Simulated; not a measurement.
A series of calculations on MgAl14N16

Part 1: Relaxation

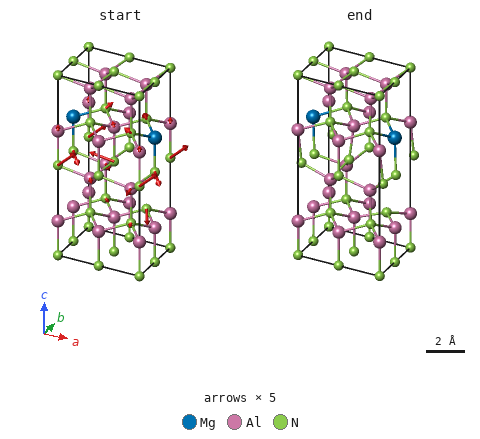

The structure of a defect cell of composition MgAl₁₄N₁₆ before (left) and after (right) a relaxation, at one scale. The red arrows give the displacements, 5 times their true length.

The picture is a ball-and-stick view of the cell of the calculation (origin shifted), seen slightly off an axis.

Case: Mg after trading places with the vacancy, charge +0, atoms relaxed.

The calculation used DFT PBE, scalar-relativistic, plane waves, PAW. Set-up: plane-wave cutoff 420 eV; k-point mesh 2 × 2 × 2; occupations gaussian; smearing width 0.02 eV; no spin polarisation; atoms relaxed in a fixed cell; force threshold 0.02 eV/Å; at most 60 steps.

What changed between the two?

The largest moves, 0.30 Å, are those of N atoms. Largest moves by element: N 0.30 Å, Al 0.11 Å, Mg 0.04 Å. The cell stays as it was. Near-neighbour distances that change, for instance: Mg–N 1.902 → 2.024 Å, Mg–N 1.902 → 1.996 Å, Al–N 1.902 → 1.844 Å, Al–N 1.915 → 1.864 Å. Bond angles that change, for instance: N–Al–N 110.7° → 90.2°, N–Al–N 110.7° → 93.6°, Al–N–Al 110.7° → 122.7°. After 5 geometry steps the energy has fallen by 1.399 eV per cell of the calculation. Largest force component: 2.3 eV/Å at the start, 0.0077 eV/Å at the end.

Limits of the set-up: the k-point mesh may be coarse for a cell with partly filled bands; the periodic images lie only 6.3 Å apart, so the values are limited by the cell's size.

Part 2: Relaxation

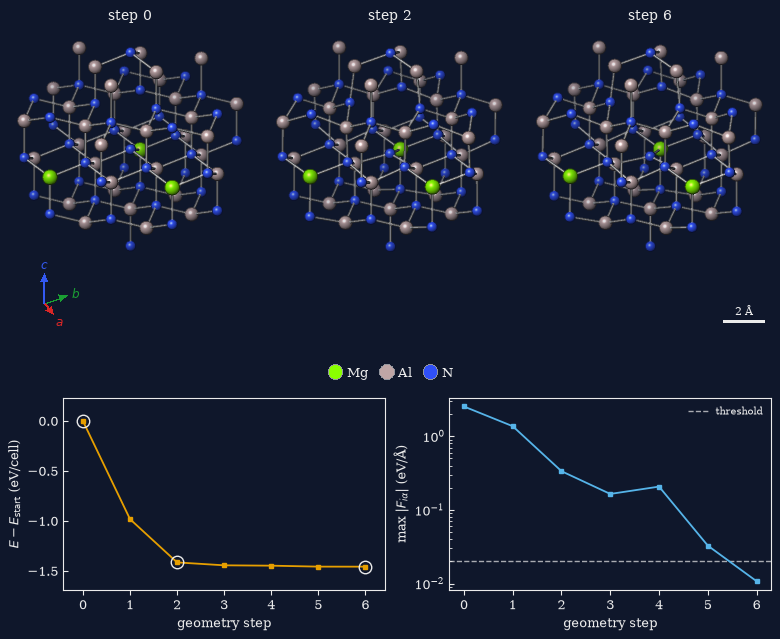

Frames of a relaxation of a defect cell of composition MgAl14N16, marked on the history of the run. A ball-and-stick model of the atoms within 5.8 Å of the atom that moves most (axes of the cell of the calculation (origin shifted)), seen from a free direction.

Case: Mg on a Al site beside a Al vacancy, charge +0, atoms relaxed.

All numbers below come from DFT PBE, scalar-relativistic, plane waves, PAW. Settings: plane-wave cutoff 420 eV; k-point mesh 2 × 2 × 2; occupations gaussian; smearing width 0.02 eV; no spin polarisation; atoms relaxed in a fixed cell; force threshold 0.02 eV/Å; at most 60 steps.

Question: What happens along the run?

Answer: The atom that moves furthest is an N atom (0.35 Å roughly along [1 0 −3]). By element the largest moves are N 0.35 Å, Al 0.08 Å, Mg 0.07 Å. The cell stays as it was. Near-neighbour distances that change, for instance: Mg–N 1.915 → 2.088 Å, Al–N 1.915 → 1.832 Å, Mg–N 1.902 → 1.978 Å, Al–N 1.902 → 1.842 Å. Bond angles that change, for instance: N–Al–N 110.7° → 91.0°, N–Al–N 110.7° → 91.8°, N–Mg–N 108.2° → 94.2°. The energy falls by 1.456 eV per cell of the calculation in 6 geometry steps. The largest force component goes from 2.5 to 0.011 eV/Å. Cost: 47 s on 4 threads of Oxide Virtual Turin-like Processor (Zen 5) (shared host), peak memory 1.1 GiB. From step 0 to 2: an N atom moves most (0.29 Å), energy −1.413 eV per cell of the calculation. From step 2 to 6: an N atom moves most (0.15 Å), energy −42.7 meV per cell of the calculation.

Limits of the set-up: the periodic images lie only 6.3 Å apart, so the values are limited by the cell's size.

Part 3: Path

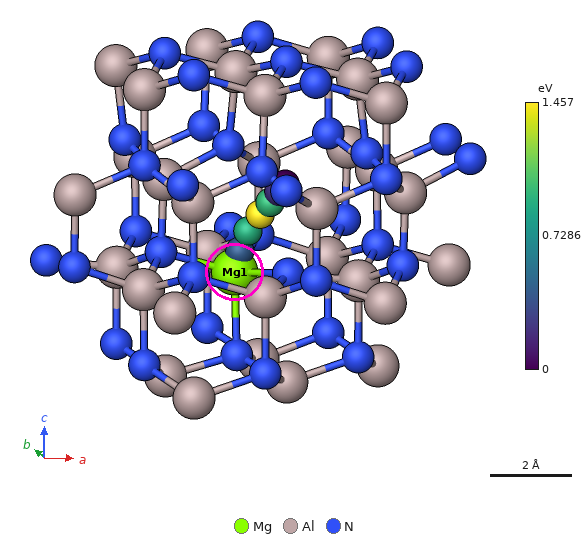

A search for the minimum-energy path of a defect cell of composition MgAl14N16 (31 atoms in the cell) by the nudged elastic band. Images are numbered from 0 (start) to 6 (end). The start is drawn whole; smaller spheres mark the moving atoms (Mg) in the later images, joined by lines and coloured by the energy of the image relative to the start. A ball-and-stick model of the atoms within 5.7 Å of the middle of the path, seen slightly off an axis. The moving atom is ringed, with any periodic copies. Bonds to atoms that aren't drawn are left out.

The calculation used DFT PBE, scalar-relativistic, plane waves, PAW. Run with plane-wave cutoff 420 eV; k-point mesh 2 × 2 × 2; Gaussian smearing 0.02 eV; 5 movable images; climbing image.

What moves, how far, and at what cost in energy?

Answer. The Mg atom travels furthest, 3.07 Å from end to end, along [2 −2 3], on a path that bends up to 0.27 Å away from the straight line. At the highest image its nearest neighbour (N) is 1.92 Å away, against 1.95 Å at the start, and the surrounding atoms stand up to 0.27 Å off the mean of their end positions. The highest point, image 3, lies 1.46 eV above the start and 1.49 eV above the end; the end is at −0.03 eV relative to the start. The band is converged.

Limits of the set-up: the k-point mesh may be coarse for a cell with partly filled bands; the periodic images lie only 6.3 Å apart, so the values are limited by the cell's size.
